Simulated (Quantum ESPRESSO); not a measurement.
## A series of single points on BN

System: BN (P1, 2 atoms in the cell).
Method: Kohn-Sham DFT of a periodic cell, PBEsol, GBRV 1.5 PBEsol, no spin polarisation (Quantum ESPRESSO 7.5).

The 7 runs differ only in the geometry, by an even scaling of the cell at fixed fractional positions. The structure derives from a Materials Project entry.

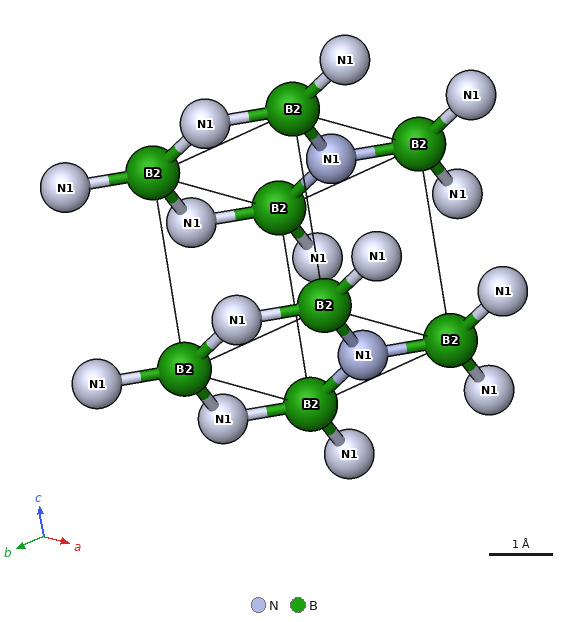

Figure 1. The structure of run 4 (ball-and-stick view of the cell of the calculation, seen at an oblique angle; neighbours outside the cell are drawn fainter; atoms are numbered from 1 in the order of the input). An atom can appear more than once, as a periodic image.

**Input of run 4**
```
&CONTROL
  calculation = 'scf'
  prefix = 'pwscf'
  outdir = './tmp'
  pseudo_dir = './pseudo'
  tstress = .true.
  disk_io = 'nowf'
/
&SYSTEM
  ibrav = 0
  nat = 2
  ntyp = 2
  ecutwfc = 45
  ecutrho = 360
  nbnd = 9
  occupations = 'smearing'
  smearing = 'fd'
  degauss = 0.00367493
/
&ELECTRONS
  conv_thr = 4d-10
  electron_maxstep = 120
  mixing_beta = 0.5
/
ATOMIC_SPECIES
N     14.0070 n_pbesol_v1.2.uspp.F.UPF
B     10.8100 b_pbesol_v1.4.uspp.F.UPF
CELL_PARAMETERS angstrom
   2.5080409239    0.0000000000    0.0000000000
  -1.2467107647    2.1762310413    0.0000000000
  -0.6306650796   -1.0881155206    3.0225400000
ATOMIC_POSITIONS crystal
N      0.6685060000    0.3323850000    0.9849990000
B      0.9796430000    0.9834990000    0.0018060000
K_POINTS automatic
13 13 9 0 0 0
```

Command:
```bash
OMP_NUM_THREADS=1 mpirun -n 2 pw.x -nk 2 -in pw.in > pw.out
```

Lattice vectors (Å) and fractional positions of run 4:
```
   2.508041    0.000000    0.000000
  -1.246711    2.176231    0.000000
  -0.630665   -1.088116    3.022540
N   0.668506  0.332385  0.984999
B   0.979643  0.983499  0.001806
```

Run 3 differs from it as follows:
```diff
-   2.5080409239    0.0000000000    0.0000000000
-  -1.2467107647    2.1762310413    0.0000000000
-  -0.6306650796   -1.0881155206    3.0225400000
+   2.4912079273    0.0000000000    0.0000000000
+  -1.2383433262    2.1616250238    0.0000000000
+  -0.6264323005   -1.0808125118    3.0022538854
```

**Results, with one run withheld**

```csv
run,volume per atom (Å³),"free energy per atom, from the lowest run given (meV)",pressure (GPa),gap on the mesh (eV)
1,7.754,34.08,20.72,2.67
2,7.919,16.20,13.90,2.69
3,8.084,?,?,?
4,8.249,0.00,2.00,2.71
5,8.414,0.55,−3.18,2.72
6,8.579,6.21,−7.91,2.73
7,8.744,16.53,−12.24,2.74
```

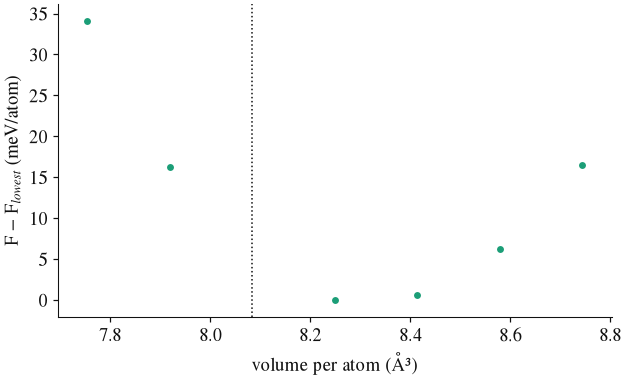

Figure 2. Free energy per atom of the runs given; the dotted line marks run 3.

Fit the runs given and predict run 3.

A cubic polynomial in V^(−2/3) (the Birch–Murnaghan form), fitted to the 6 runs given, misses them by under 0.01 meV per atom. With x = V^(−2/3) − 0.24464 Å⁻², it reads F = −0.17806 + 503.66 x + 2.5867e+05 x² − 2.2128e+05 x³ (meV per atom). At run 3 it gives 5.04 meV per atom, and the run itself gives 5.04. The slope of the fit gives a pressure −dF/dV of 7.78 GPa there, and the run prints 7.68 GPa. The two needn't agree exactly: the fit is approximate, and the printed stress carries an error of its own. The fit has its minimum at 8.314 Å³ per atom, where V d²F/dV² gives 264 GPa. Cell shape and fractional positions are held, so this is the stiffness under even scaling; the relaxed bulk modulus wasn't computed and can be far lower in a crystal of layers, chains or molecules like this one. The gap on the mesh goes, without turning, from 2.67 eV in run 1 to 2.74 eV in run 7; run 3 has 2.70 eV. These are gaps of this functional on this mesh, which can miss the band edges; they aren't the measured gap.

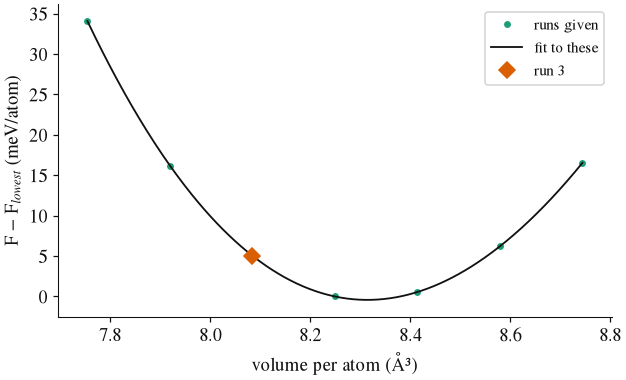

Figure 3. The fit and the withheld run.

**Some lines of the output (run 3)**
```
[...]
     number of k points=  1463  Fermi-Dirac smearing, width (Ry)=  0.0037
     total energy              =     -26.55652311 Ry
     total energy              =     -26.62750131 Ry
     total energy              =     -26.63186001 Ry
     total energy              =     -26.63222513 Ry
     total energy              =     -26.63224590 Ry
     total energy              =     -26.63224767 Ry
     total energy              =     -26.63224775 Ry
     total energy              =     -26.63224776 Ry
     the Fermi energy is     7.8154 ev
!    total energy              =     -26.63224776 Ry
     The total energy is F=E-TS. E is the sum of the following terms:
     Computing stress (Cartesian axis) and pressure
          total   stress  (Ry/bohr**3)                   (kbar)     P=       76.79
```

Cost: 7 timed runs behind this (PBEsol single point; inputs of 2 atoms) took 32 to 76 s of wall time each (median 70 s), on 2 MPI ranks of Intel Xeon Platinum 8259CL (Skylake/Cascade Lake). The hosts were shared with other jobs.
